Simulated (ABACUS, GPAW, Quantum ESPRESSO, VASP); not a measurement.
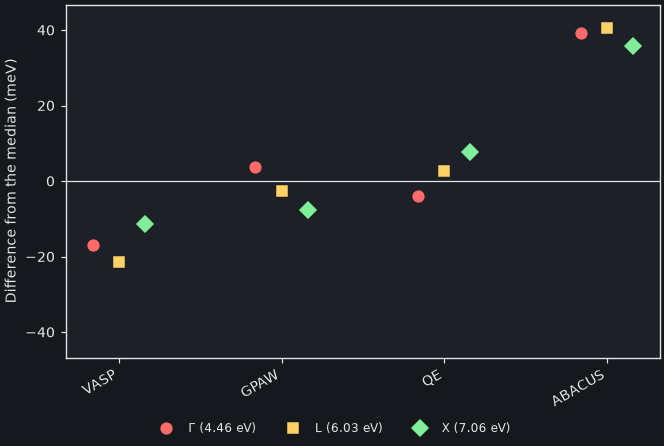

Lowest conduction level at each named k point, counted from the valence-band top at Γ, for ZnSO₄, space group P1 (No. 1), 6 atoms in the cell, atoms moved at random, drawn with an rms of 0.05 Å; a = 5.48 Å, b = 5.48 Å, c = 5.48 Å, α = 60.00°, β = 60.00°, γ = 60.00°. Four programs ran PBE (no spin polarisation, no spin-orbit coupling) on the same cell and 6×6×6 k mesh. The plot shows each result less the median of the plane-wave runs, which the legend gives. In reduced coordinates of the cell that was run, L is (0.5, 0.5, 0.5) and X is (0.5, 0, 0.5). The cell is at 5 GPa in Quantum ESPRESSO.

> How well do the programs agree?

The plane-wave programs (Quantum ESPRESSO, GPAW, VASP and ABACUS) agree within 63 meV at these points; their potentials differ as well, also in the shells treated as valence.

| program | kind | valence electrons | Γ (eV) | L (eV) | X (eV) |
| --- | --- | --- | --- | --- | --- |
| VASP | plane waves | 42 | 4.448 | 6.012 | 7.046 |
| GPAW | plane waves | 42 | 4.469 | 6.031 | 7.050 |
| Quantum ESPRESSO | plane waves | 50 | 4.461 | 6.036 | 7.065 |
| ABACUS | plane waves | 50 | 4.504 | 6.074 | 7.093 |

Settings. VASP PAW PBE potentials, release 64 (Zn, S, O), 520 eV cutoff, Fermi-Dirac smearing of 0.05 eV (VASP). GPAW PAW data sets (gpaw-data 1.2.1), 800 eV cutoff, Fermi-Dirac smearing of 0.05 eV (GPAW 26.7.0). SSSP 1.3 efficiency PBE, 748 eV cutoff, Fermi-Dirac smearing of 0.05 eV (Quantum ESPRESSO 7.5). PseudoDojo NC SR 0.4.1 PBE standard, 1143 eV cutoff, Fermi-Dirac smearing of 0.05 eV (ABACUS).

LDA, GGA and most meta-GGA functionals understate gaps. The cell comes from a database of computed structures, and whether it is the stable form of this composition wasn't checked.

Wall-clock times with 6 atoms in the input: PBE single point in Quantum ESPRESSO, 7.9 min on one thread, on Arm Neoverse V1 or Intel Xeon Platinum 8488C (Sapphire Rapids). The times give a sense of scale. The hosts were shared, so the times are rough.
